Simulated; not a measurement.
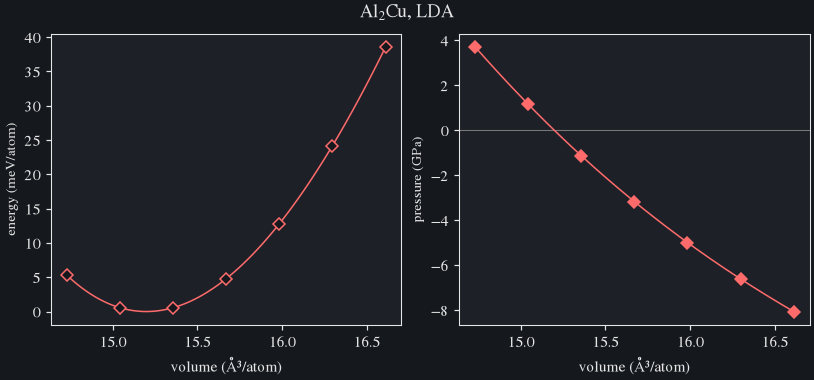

Plotted: energy and pressure against volume for Al₂Cu, space group I4/mmm (No. 139).

Cell as given: a = 4.046 Å, b = 4.046 Å, c = 4.046 Å, α = 119.77°, β = 119.77°, γ = 90.41°; 3 atoms.

Computed with an electronic-structure code: plane-wave DFT, no spin polarisation; energies at scaled volumes of the given cell, shape and fractions fixed, counted from the fit's minimum, third-order Birch-Murnaghan fit. Level: LDA.

```tsv
setting	value
k mesh	9×9×9
occupations	Fermi–Dirac
smearing width	0.05 eV
potentials	built-in PAW
wave cutoff	420 eV
density cutoff	1680 eV
```

Q: Give the fitted equation-of-state parameters.

A: A third-order Birch–Murnaghan fit gives V0 = 15.20 Å³/atom, B0 = 111 GPa and B′ = 4.5.

Q: What does the pressure do across the range?

A: It falls from 3.71 GPa at volume 14.73 Å³/atom to −8.06 GPa at 16.61 Å³/atom, and changes sign near 15.20 Å³/atom.

Limits of the calculation: the atomic fractions, and in a volume scan the shape, are frozen while scaling, which makes layered, chain and framework solids too stiff.

A run of the LDA equation of state behind this (3 atoms in its input) took 18 s (wall time) on 2 threads of Arm Neoverse V1. The host was shared with other jobs. The program was a development build.
